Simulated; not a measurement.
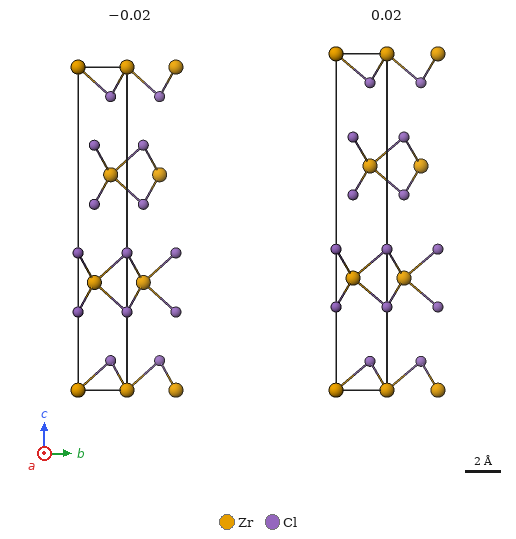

Crystalline ZrCl2 (set up in R3m), under equal strain along all axes (cell held, atoms relaxed), with energies (extrapolated to zero smearing) counted from the relaxed crystal, which is the row at zero. The picture shows the first and the last member. Style: ball-and-stick. Shown: the cell of the calculation, repeated 1 × 2 × 1 with one cell outlined, along the a axis.

Computed with an electronic-structure code: DFT PBE+D3(BJ), scalar-relativistic, plane waves, PAW. (plane-wave cutoff 420 eV; k-point mesh 9 × 9 × 2; occupations gaussian; smearing width 0.02 eV; no spin polarisation; atoms relaxed in a fixed cell; force threshold 0.008 eV/Å)

| strain | energy (meV/atom) | a (Å) | c (Å) |
| --- | --- | --- | --- |
| −0.02 | 11.63 | 3.307 | 18.914 |
| −0.01 | ? | ? | ? |
| 0.0 | 0.00 | 3.375 | 19.300 |
| 0.01 | 2.58 | 3.408 | 19.493 |
| 0.02 | 9.91 | 3.442 | 19.686 |

> Estimate the missing row from the others, and compare with the calculation.

A parabola through three neighbouring rows (−0.02, 0.0, 0.01) gives, with Lagrange weights, (0.3333)(11.63) + (1.0000)(0.00) + (−0.3333)(2.58) = 3.02 meV/atom. The calculation gives 2.78 meV/atom (a = 3.341 Å, c = 19.107 Å). The estimate is 0.24 meV/atom too high. From the first member to the last: Zr–Zr 3.307 → 3.442 Å, Cl–Zr 2.576 → 2.609 Å.

The whole series:

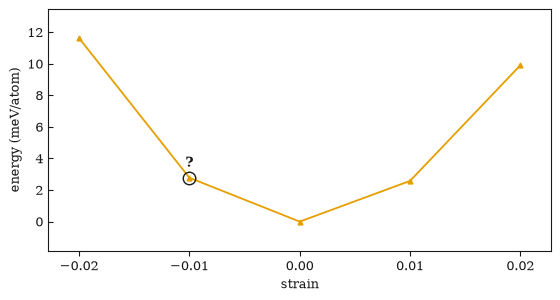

Wall time of the runs with 9 atoms in the input, where recorded: PBE+D3(BJ) single point, 14 s; PBE+D3(BJ) relaxation (4 runs), 52 to 58 s each. They ran on one thread (processor not recorded). This isn't a like-for-like benchmark. The program was a development build.
